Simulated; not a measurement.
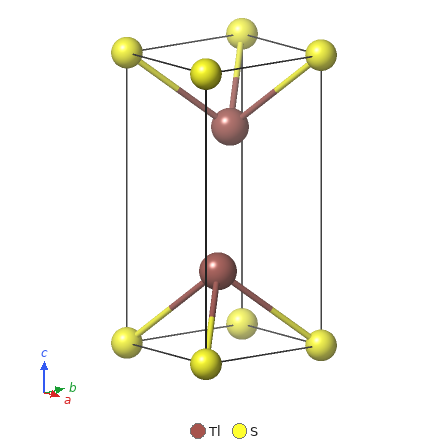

System: Tl₂S, space group P-3m1 (No. 164). The picture shows the conventional cell.

Structure:
```cif
data_structure
_symmetry_space_group_name_H-M 'P 1'
_symmetry_Int_Tables_number 1
_cell_length_a 4.0500
_cell_length_b 4.0500
_cell_length_c 6.0633
_cell_angle_alpha 90.000
_cell_angle_beta 90.000
_cell_angle_gamma 120.000
_cell_volume 86.13
loop_
_atom_site_label
_atom_site_type_symbol
_atom_site_fract_x
_atom_site_fract_y
_atom_site_fract_z
_atom_site_occupancy
Tl1 Tl 0.33333 0.66667 0.72580 1
Tl2 Tl 0.66667 0.33333 0.27420 1
S1 S 0.00000 0.00000 0.00000 1
```

One of the inputs:
```
crystal:
  lattice:
    - [4.0901016179, 0.0, 0.0]
    - [-2.045050809, 3.5421319051, 0.0]
    - [0.0, 0.0, 6.1233702411]
  atoms:
    - { symbol: Tl, position: [0.3333333333, 0.6666666667, 0.7258] }
    - { symbol: Tl, position: [0.6666666667, 0.3333333333, 0.2742] }
    - { symbol: S, position: [0.0, 0.0, 0.0] }
kpoints:
  mp_grid: { grid: [8, 8, 5] }
scf:
  occupations: { method: fermi_dirac, width: 0.01 }
hamiltonian:
  xc: lda
  pseudopotentials: { kind: all_electron, lapw: { basis_error: 0.001 } }
output:
  forces: true
  stress: true
  eigenvalues: true
```

Launched with:
```bash
dft run input.yaml --threads 1 --pin off --max-ram 3072MiB --backend cpu --events-out ev --progress --plain --runs-dir out
```

How it was computed, with an electronic-structure code: periodic Kohn-Sham DFT of a crystal at fixed atoms, scaled to the stated factor times the given cell; pressure positive in compression, energy less spherical unpolarised free atoms. Level: LDA, no spin-orbit coupling.

- method: all-electron LAPW
- relativity: scalar
- k mesh: 8×8×5
- occupations: Fermi–Dirac
- smearing width: 0.01 eV
- basis error target: 1 (meV/atom)
- nucleus: Gaussian

V(given) is 28.71 Å³/atom.

Describe the result: the energy less free atoms and pressure against V/V(given). The V/V(given) takes the values 0.941, 0.970, 1.030, 1.060.

The energy less free atoms is −3.7769 eV/atom at V/V(given) 0.941 and −3.7600 eV/atom at 1.060; the lowest computed point is at V/V(given) 0.970 (−3.7814 eV/atom), and no other minimum shows. The pressure falls from 1.548 GPa at V/V(given) 0.941 to −2.620 GPa at 1.060, and changes sign near 0.976.

| V/V(given) | energy less free atoms (eV/atom) | pressure (GPa) |
| --- | --- | --- |
| 0.941 | −3.7769 | 1.548 |
| 0.970 | −3.7814 | 0.189 |
| 1.030 | −3.7720 | −1.792 |
| 1.060 | −3.7600 | −2.620 |

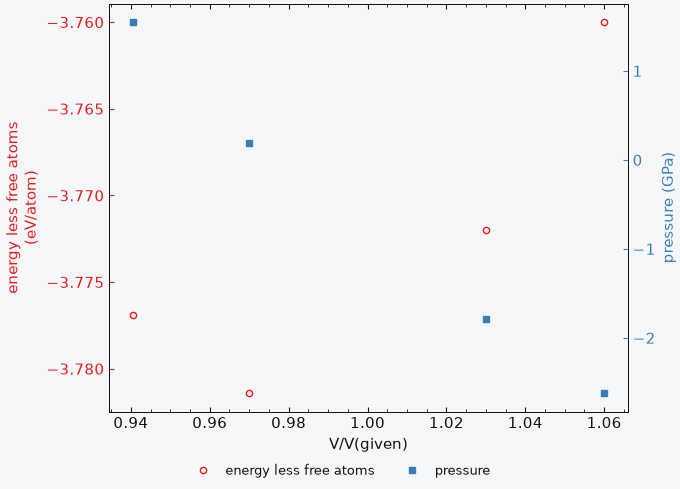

Keep in mind: no spin-orbit coupling on heavy atoms; the atomic fractions, and in a volume scan the shape, are frozen while scaling, which makes layered, chain and framework solids too stiff.

Timing: 4 timed runs behind this (inputs of 3 atoms) needed 20 to 22 s of wall time each, on one thread of Intel Xeon Platinum 8488C (Sapphire Rapids). The hosts were shared with other jobs. The program was a development build.
